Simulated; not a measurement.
Consider HfS$_{2}$.

The calculation's input:

```
crystal:
  lattice:
    - [3.6058628294, 0.0, 0.0]
    - [-1.8029314147, 3.1227688128, 0.0]
    - [0.0, 0.0, 5.7703876524]
  atoms:
    - { symbol: Hf, position: [0.0, 0.0, 0.0] }
    - { symbol: S, position: [0.6666666667, 0.3333333333, 0.7476059812] }
    - { symbol: S, position: [0.3333333333, 0.6666666667, 0.2523940188] }
basis:
  ecutwfc: 420
kpoints:
  mp_grid: { grid: [12, 12, 6] }
  band_path:
    path:
      - [[0.0, 0.0, 0.0], [0.5, 0.0, 0.0], [0.33333333, 0.33333333, 0.0], [0.0, 0.0, 0.0], [0.0, 0.0, 0.5], [0.5, 0.0, 0.5], [0.33333333, 0.33333333, 0.5], [0.0, 0.0, 0.5]]
      - [[0.5, 0.0, 0.5], [0.5, 0.0, 0.0]]
      - [[0.33333333, 0.33333333, 0.5], [0.33333333, 0.33333333, 0.0]]
    npoints: 14
hamiltonian:
  xc: pbesol
scf:
  occupations: { method: gaussian, width: 0.02 }
  n_extra_bands: 7
output:
  forces: true
  stress: true
  eigenvalues: true
  populations: true
  dos: { projected: true, de: 0.02, nscf_kmesh: { grid: [18, 18, 9] } }
  bader: true
  write_density: true
  write_potential: true
  elf: true
  volumetric_format: npy
```

Command:

```sh
dft run input.yaml --threads 1 --pin off --max-ram 2560MiB --backend cpu --events-out ev --progress --plain --runs-dir out
```

Below, planes, directions and counts refer to the conventional cell (a = 3.61 Å, b = 3.61 Å, c = 5.77 Å, α = 90.00°, β = 90.00°, γ = 120.00°).

Space group P-3m1; a cell that goes back to a database of computed crystals (as listed there, or changed since), not necessarily the ambient phase.

The calculation used DFT PBEsol, scalar-relativistic, plane waves, PAW.

What can the converged valence pseudo-density and electron localisation function tell about the bonding?

Hf–S (2.54 Å): ρ is about 0.46 e/Å³ halfway; the ELF peaks at about 0.85 in the valence shell of S, 0.8 Å from its nucleus, and is about 0.40 at the midpoint.
Bader's partition of the density gives Hf +2.08 and S −1.04 e.

How much charge does the calculation move between the atoms?

Electrons move from Hf towards S. Bader charges: Hf +2.08 and S −1.04 e.

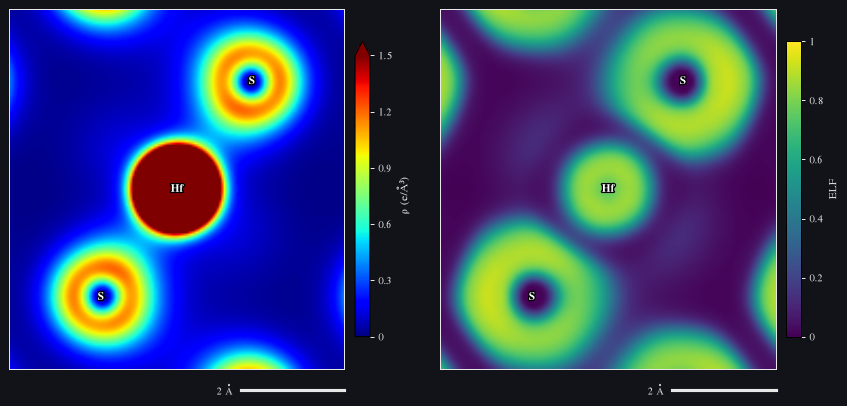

Computed valence pseudo-density and electron localisation function on the (110) plane of the conventional cell, in this order. 

Cost: the PBEsol single point behind this (3 atoms in its input) took 52 s (wall time) on one thread of Arm Neoverse V1, with a peak memory of 0.52 GiB. The host was shared with other jobs. The program was a development build.
